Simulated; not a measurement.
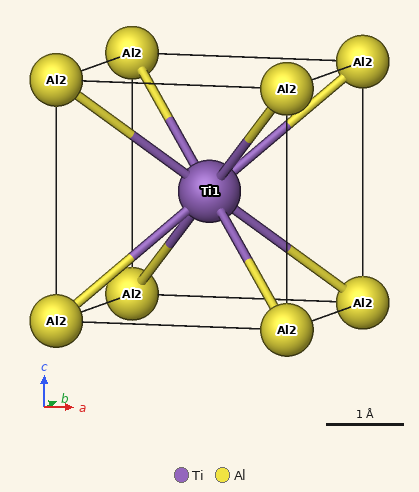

*The input geometry (ball-and-stick view of the cell of the calculation, seen slightly off an axis; atoms are numbered from 1 in the order of the input). An atom can appear more than once, as a periodic image.*

Single-point calculation, with input and output: TiAl

- system: TiAl (Pm-3m, 2 atoms in the cell)
- method: DFT, PBE, plane waves, PAW, no spin polarisation

The structure derives from an entry of the Crystallography Open Database. Figures and captions count atoms from 1; the log counts them from 0 in places.

Output
```
Engine: dft, x86_64-unknown-linux-gnu
Pseudopotentials: kind: paw
Pseudopotential: Ti, paw, valence charge 12, recommended cutoff 420 eV (normal), Ti.paw
Pseudopotential: Al, paw, valence charge 3, recommended cutoff 420 eV (normal), Al.paw
Functional definition: PBE
  parameter kappa = 0.804
  parameter beta = 0.06672455060314922
  exchange = pbe_x(kappa = kappa, mu = beta*pi^2/3)
  correlation = pbe_c(beta = beta)
Crystal: 2 atoms, lattice volume = 32.349 Å³
Basis set: ecut = 420 eV, 619 PW (Γ), exchange–correlation on 48×48×48 points (8 copies of the dense FFT grid, shifted against one another)
Bands: 12, of which v1, the nominal top of the filled ones, is band 8 counted from 1 (7 counted from 0)
Symmetry: 48 space group operations
Space group: Pm-3m (ITA 221), of the structure as read, at distance tolerance 3.2e-5 Å
k-points: 120 of 2744
Non-local potential: Ti, projectors of the file, l = 0: 3, l = 1: 2, l = 2: 3, l = 3: 1
Non-local potential: Al, projectors of the file, l = 0: 2, l = 1: 2, l = 2: 1
PAW form: soft (Blöchl's): semilocal exchange-correlation on the pseudo side does not see the compensation charge
PAW one-centre angular grid: Ti, 590 points (default); XC on 64 Gauss nodes
PAW one-centre angular grid: Al, 110 points (default); XC on 64 Gauss nodes
Initial density: superposition of atomic densities (neutral atoms: chi_scale 0, normalization atom), corrected by the library's trained network
Initial wavefunctions: pseudopotential atomic-orbital guess
Functional: x = pbe(κ = 0.804, μ = 0.2195149727645171), c = pbe(β = 0.06672455060314922)
SCF iter   1: F=—  HF=-3037.703677 eV  |F-HF|=—  |Δ(HF+E_count)|=         —  Δρ=6.98e-3  dr2=2.11e-2  ethr=1.77e-3  ⟨swp⟩=5.2  Hψ=7326  notcnv=0
preconditioner: auto → none  [metal: Δε(μ)=0.004 eV  Ē_g=5.252 eV  σ=0.010 eV  W_gap=0.26  n_scr=6 (ndim 8)  ℏωp=17.3 eV  f_vac=0.000  D(μ)=3.45/eV (n_scr^D=32)  sad-step TF]
SCF iter   2: F=—  HF=-3037.701119 eV  |F-HF|=—  |Δ(HF+E_count)|=   2.56e-3  S|Δr|=    0.00e0  Δρ=4.46e-3  dr2=9.97e-3  ethr=1.41e-4  ⟨swp⟩=2.0  Hψ=2732  notcnv=0  defer=33
SCF iter   3: F=—  HF=-3037.698781 eV  |F-HF|=—  |Δ(HF+E_count)|=   2.34e-3  S|Δr|=    0.00e0  Δρ=3.95e-4  dr2=1.78e-5  ethr=6.64e-5  ⟨swp⟩=2.1  Hψ=2142  notcnv=0  defer=52
SCF iter   4: F=—  HF=-3037.698771 eV  |F-HF|=—  |Δ(HF+E_count)|=   1.05e-5  S|Δr|=    0.00e0  Δρ=1.21e-4  dr2=3.58e-6  ethr=1.19e-7  ⟨swp⟩=2.1  Hψ=2175  notcnv=0  defer=58
SCF iter   5: F=-3037.698770 eV  HF=-3037.698770 eV  |F-HF|=6.35e-9  |Δ(HF+E_count)|=   8.28e-7  S|Δr|=    0.00e0  Δρ=8.01e-6  dr2=5.37e-9  ethr=6.67e-10  ⟨swp⟩=4.0  Hψ=5912  notcnv=0
the search or the solves at the SCF's close seem to have found levels that the self-consistency loop had missed (the run counts 1). By its estimate they hold under 1e-12 electrons; where the run keeps them, the occupations were computed again with them
SCF 1 converged in 5 iterations: F = -3037.698770 eV  dr2 = 5.37e-9
  greatest PAW one-centre occupation: 0.999 electrons in one spin orbital (limit 2), on the Ti atom at site 0 (counted from 0), in its partial waves of l = 0
SCF converged after 5 iterations
Stability not checked: this state was not tested for a lower state beside it, because cold or Methfessel-Paxton smearing, or corrected tetrahedra, fill the levels in a way that the test cannot read (fill_not_monotonic; see scf.lower_state_search)
Free energy (F): -3037.698770 eV
Harris-Foulkes:  -3037.698770 eV  (|F-HF|=6.35e-9)
Internal energy: -3037.698720 eV  (E = F + TS)
E sigma→0 (E₀):  -3037.698753 eV
Entropy (-TS):   -0.000050 eV (-0.025 meV/atom)
Fermi energy:    11.387077 eV
--- Per-component energies (eV) ---
  E_band       = -163.776223
  E_kinetic    = 296.306467
  E_local      = -1024.780931  (includes V_loc(G=0)·N_el)
  E_nonlocal   = 19.278585
  E_hartree    = 436.133603
  E_xc         = -137.682920
  E_vxc        = -151.530732  (∫ρ·V_xc dr)
  E_paw        = -1515.570779  (= ΣΔE_a)
  E_vpaw       = -175.317334  (= ΣTr[D̂ρ^β])
  E_aug_tail   = 0.000123  (compensation charges beyond the density's cutoff)
  E_ewald      = -1111.382868
  E_smearing   = -0.000050  (= −TS)
  E_closure    = -0.000000  (closes the sum)
  Σ components = -3037.698770   (vs F -3037.698770, Δ=0.00e0)
--- Forces (eV/Å), atoms counted from 1 ---
  atom   1  Ti     0.00000000    -0.00000000     0.00000000
  atom   2  Al     0.00000000     0.00000000     0.00000000
  max |Σ_I F_I| component: 3.05e-29 eV/Å
--- Stress (GPa, compression-positive) ---
       -0.039653      -0.000000       0.000000
        0.000000      -0.039653      -0.000000
        0.000000       0.000000      -0.039653
  P = ⅓ Tr σ = -0.0397 GPa (-0.397 kbar)
--- Band table (eV; the first three rows and the last of 120) ---
  k-point 0: bands = ["-45.5193", "-21.7294", "-21.7294", "-21.7294", "2.1197", "9.9363", "9.9363", "13.1572", "13.1572", "13.1572", "15.7424", "15.7424"]
  k-point 1: bands = ["-45.5186", "-21.7377", "-21.7287", "-21.7287", "2.2007", "9.8947", "9.9727", "13.0149", "13.0149", "13.1669", "15.3934", "15.9440"]
  k-point 2: bands = ["-45.5166", "-21.7611", "-21.7266", "-21.7266", "2.4414", "9.7223", "10.0779", "12.6881", "12.6881", "13.1942", "14.7222", "16.4509"]
  k-point 119: bands = ["-45.4774", "-21.8524", "-21.8524", "-21.8524", "8.2929", "8.2929", "8.2929", "11.9518", "14.1347", "14.1347", "14.2489", "14.2489"]
```

This output came from the following input.

Input
```yaml
crystal:
  lattice:
    - [3.1863036826, 0.0, 0.0]
    - [0.0, 3.1863036826, 0.0]
    - [0.0, 0.0, 3.1863036826]
  atoms:
    - { symbol: Ti, position: [0.5, 0.5, 0.5] }
    - { symbol: Al, position: [0.0, 0.0, 0.0] }
basis:
  ecutwfc: 420
kpoints:
  mp_grid: { grid: [14, 14, 14] }
hamiltonian:
  xc: pbe
scf:
  occupations: { method: cold, width: 0.01 }
output:
  forces: true
  eigenvalues: true
  stress: true
```

Launched with:
```bash
dft run input.yaml --threads 4 --pin off --max-ram 11264MiB --backend cpu --events-out ev --progress --plain --runs-dir out
```

Results in brief

- outcome: converged
- space group (tolerance 0.01 Å): Pm-3m (221)
- electrons treated: 15
- free energy: −3037.6988 eV
- Fermi energy: 11.387 eV
- gap on the k-point mesh: none (metallic)
- pressure: −0.04 GPa
- largest force (length of the vector): under 0.001 eV/Å
- hardware: 4 threads of Intel Xeon @ 2.50GHz (Skylake/Cascade Lake), 189 GiB of memory available, shared host
- wall time: 4.2 s (CPU time 7.6 s)
- peak memory: 0.38 GiB

Notes

Settings noted for this run: scf.occupations.method set to cold (from gaussian); scf.occupations.width set to 0.01 (from 0.1).
